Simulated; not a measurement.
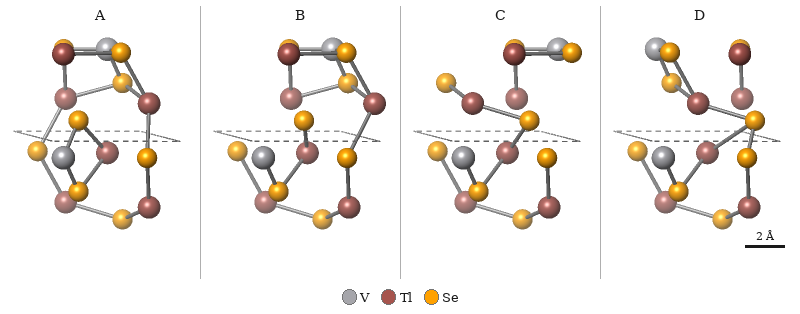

Frames of a one-coordinate scan of a crystal of Tl$_{3}$VSe$_{4}$ (I-43m). A ball-and-stick model of the layers on both sides of the dashed plane, seen from the side, nearly along that plane.

Computed with DFT PBE+D3(BJ), scalar-relativistic, plane waves, PAW. Settings: plane-wave cutoff 420 eV; k-point mesh 4 × 4 × 3; occupations gaussian; smearing width 0.05 eV; no spin polarisation. Energies (free energies at the smearing named) are counted from the relaxed crystal.

Question: Which coordinate changes from frame to frame?

Answer: The crystal above a cut along the (0 1 1) plane of the conventional cell (between a plane of Se/Tl/V below and one of Se above, 1.87 Å apart) is slid rigidly by fractions of an in-plane lattice vector 6.68 Å long (a generalised stacking fault). In the frames the slip is 0.00 (A), 0.20 (B), 0.40 (C), 0.60 (D). One cut stands in each cell, which starts 10.9 Å high; nothing is relaxed, and the dashed outline marks the cut. Their energies are 0 mJ/m², 714 mJ/m², 1282 mJ/m², 1277 mJ/m².

Cost: 4 of the runs behind this (PBE+D3(BJ) single point; inputs of 16 atoms) needed 40 to 96 s of wall time each, on 2 threads of Arm Neoverse V2. Launch command: `dft run input.yaml --threads 2 --pin off --max-ram 5120MiB --backend cpu --events-out ev --progress --plain --runs-dir out`. The hosts were shared, so the times are rough. The program was a development build.
